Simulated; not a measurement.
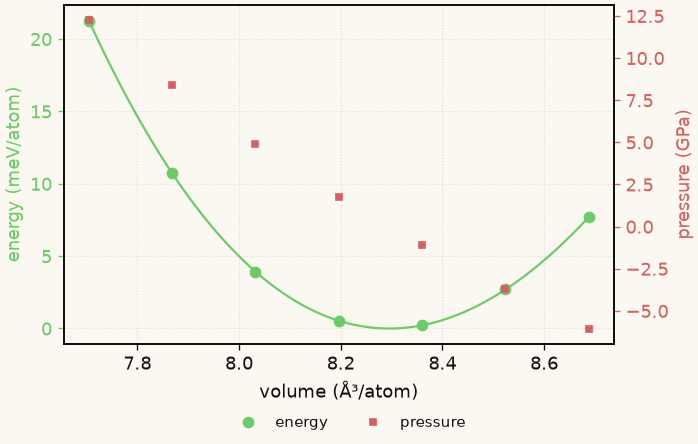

The figure shows the energy and pressure against volume for MnH₂O₂, space group P-3m1 (No. 164).

Structure:
```
Mn O H
1.0
     3.25000    0.00000    0.00000
    -1.62500    2.81458    0.00000
     0.00000    0.00000    4.48000
Mn O H
1 2 2
Direct
  0.00000 0.00000 0.00000
  0.66667 0.33333 0.77400
  0.33333 0.66667 0.22600
  0.66667 0.33333 0.55400
  0.33333 0.66667 0.44600
```

Method: all-electron LAPW DFT, collinear spins; energies at scaled volumes of the given cell, shape and fractions fixed, counted from the fit's minimum, third-order Birch-Murnaghan fit. Level: LDA, collinear spin.

k mesh 9×9×6; occupations Fermi–Dirac; smearing width 0.05 eV; potentials all electron LAPW, scalar relativistic; program settings basis error eV/atom 0.002.

### Give the fitted equation-of-state parameters.

A third-order Birch–Murnaghan fit gives V0 = 8.29 Å³/atom, B0 = 143 GPa and B′ = 4.0.

### What does the pressure do across the range?

It falls from 12.24 GPa at volume 7.7043 Å³/atom to −6.05 GPa at 8.6878 Å³/atom, and changes sign near 8.30 Å³/atom.

Keep in mind: the atomic fractions, and in a volume scan the shape, are frozen while scaling, which makes layered, chain and framework solids too stiff.

Time and hardware: the LDA equation of state behind this (5 atoms in its input) needed 2.2 min on 4 threads of Intel Xeon 6975P-C (Granite Rapids). The host was shared with other jobs. The program was a development build.
